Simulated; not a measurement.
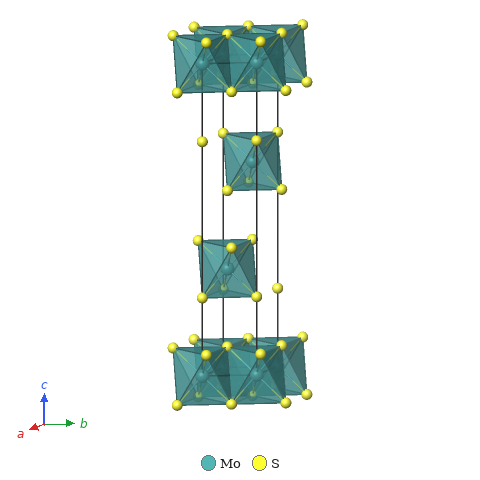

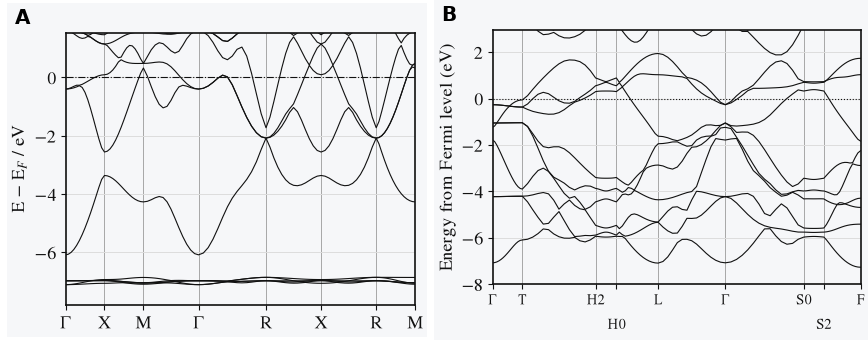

The first picture shows a structure, the second two computed band structures of different materials (energies from the Fermi level, put mid-gap where there is a gap). The structure was calculated with DFT, PBE, PAW with the program's default frozen-core files, scalar-relativistic, no spin polarisation.

**Which plot belongs to the structure shown?**

B. The structure is MoS$_{2}$, space group R-3m, 3 atoms in the cell, and the calculation gives a metal. The other plot: A is LaZn, space group Pm-3m (No. 221), 2 atoms in the cell (LDA, metal).

Run times: of two timed runs behind this, the shorter took 14 s of wall time and the longer 40 s, on one thread of Arm Neoverse V1 or Arm Neoverse V2. Shared hosts; development build.
